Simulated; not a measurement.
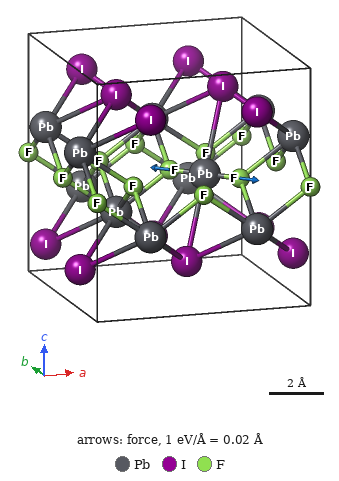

Starting geometry of a defect cell of composition Pb7I8F8 (cell charge −2) (started half-way along a vacancy jump, in the symmetry of that start) with the computed forces as blue arrows. Style: ball-and-stick. Shown: the cell of the calculation (origin shifted), from a free direction.

These are results of DFT PBEsol, scalar-relativistic, plane waves, PAW, not measurements. Settings: plane-wave cutoff 420 eV; k-point mesh 4 × 4 × 4; occupations gaussian; smearing width 0.05 eV; no spin polarisation; atoms relaxed in a fixed cell; force threshold 0.02 eV/Å; at most 60 steps.

**What follows when this structure is relaxed?**

It isn't relaxed: the largest force vector, on F atoms, is 41.02 eV/Å. The final displacements follow the starting forces only in part (cosine between the two patterns 0.83). Over 6 accepted moves (7 points after the start) the energy falls by 22.499 eV per cell of the calculation. Largest force component: 29 eV/Å at the start, 0.019 eV/Å at the end. 1 step only repeated the SCF at the same geometry. The largest moves, 0.77 Å, are those of F atoms. Largest moves by element: F 0.77 Å, Pb 0.32 Å, I 0.18 Å. The cell stays as it was. Near-neighbour distances that change, for instance: F–Pb 1.472 → 2.243 Å, I–Pb 3.335 → 3.150 Å, I–Pb 3.365 → 3.197 Å, I–Pb 3.335 → 3.493 Å. Bond angles that change, for instance: Pb–F–Pb 109.2° → 134.1°, I–Pb–F 141.3° → 128.3°, Pb–F–Pb 125.4° → 112.9°.

Limits of the set-up: the periodic images lie only 8.3 Å apart, so the values are limited by the cell's size; the cell is charged, on a uniform background, and energies carry no finite-size correction.

The PBEsol relaxation behind this (23 atoms in its input) took 3.7 min on 4 threads (processor not recorded). The command was `dft run input.yaml --threads 4 --pin off --max-ram 9216MiB --backend cpu --events-out ev --progress --plain --runs-dir out`. The program was a development build.
